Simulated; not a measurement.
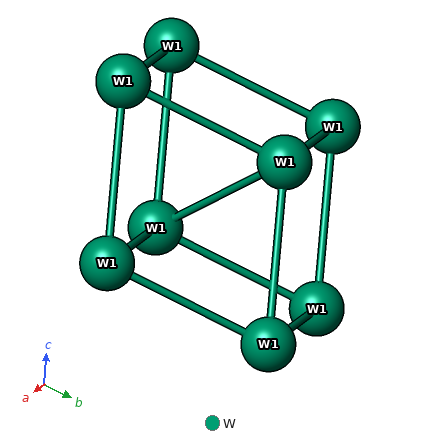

The system is W (Im-3m, No. 229; 1 atom in the cell); the picture shows the reference structure. The energy is mapped over volume and the cell's shape. First axis: volume per atom. Second axis: length along [111] over the lengths across it, relative to the cubic cell. Nothing is relaxed (symmetry fixes all fractional coordinates). The grid has 7 × 9 points. At 5 points there is no value (left out of the scan, as a rule where atoms come close). Points are written as (first, second). Energies: meV/atom, counted from the lowest grid point. Theory: DFT PBE, scalar-relativistic, plane waves, PAW. Settings: cutoff 420 eV, k-mesh 22×22×22, gaussian smearing 0.15 eV, no spin polarisation.

Its coordinates:

```xyz
1
Lattice="-1.5918 1.5918 1.5918 1.5918 -1.5918 1.5918 1.5918 1.5918 -1.5918" Properties=species:S:1:pos:R:3 pbc="T T T"
W     0.0000    0.0000    0.0000
```

The input of one point:

```yaml
crystal:
  lattice:
    - [-1.5918495849, 1.5918495849, 1.5918495849]
    - [1.5918495849, -1.5918495849, 1.5918495849]
    - [1.5918495849, 1.5918495849, -1.5918495849]
  atoms:
    - { symbol: W, position: [0.0, 0.0, 0.0] }
basis:
  ecutwfc: 420
kpoints:
  mp_grid: { grid: [22, 22, 22] }
hamiltonian:
  xc: pbe
  pseudopotentials: { kind: paw, paw: { folder: soft_1 } }
scf:
  occupations: { method: gaussian, width: 0.15 }
output:
  forces: true
  stress: true
  eigenvalues: true
  write_density: true
  write_potential: true
  elf: true
  volumetric_format: npy
```

Range: volume per atom from 14.20 to 18.07 Å³; length along [111] over the lengths across it, relative to the cubic cell from 0.452 to 2.211.

> What will the energy surface look like?

The lowest grid point is at (16.13 Å³, 1.000) [bcc]. No other kind of well shows on this grid. The highest grid point, (17.43 Å³, 0.452), lies 16649 meV/atom above the lowest.

```
second ↓, first →  14.20  14.84  15.49  16.13  16.78  17.43  18.07
            2.211   2294   1977   1741   1572   1460   1394   1368
            1.813   2303   1985   1748   1579   1466   1400   1373
            1.487   1562   1300   1117    999    934    913    929
            1.219    677    480    360    303    296    330    398
            1.000    275    114     27      0     22     85    179
            0.820    944    728    591    517    496    517    573
            0.672   3696   3246   2900   2635   2439   2298   2200
            0.551  10588   9505   8601   7844   7210   6676   6223
            0.452      –      –      –      –      –  16649  15414
```

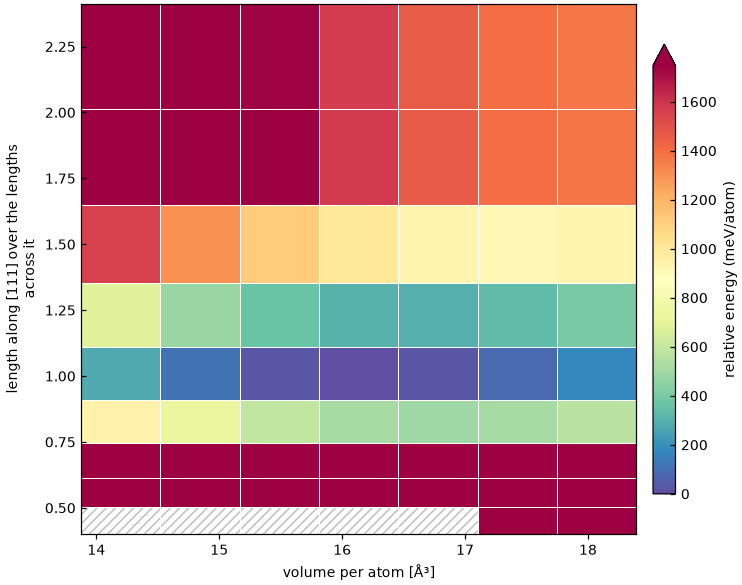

The picture shows one coloured cell a grid point, one colour for all values above the top of the scale, hatched blanks where no value was computed.

The whole map (58 points run) took 9 min on 1 thread of Arm Neoverse V2, on a shared host.
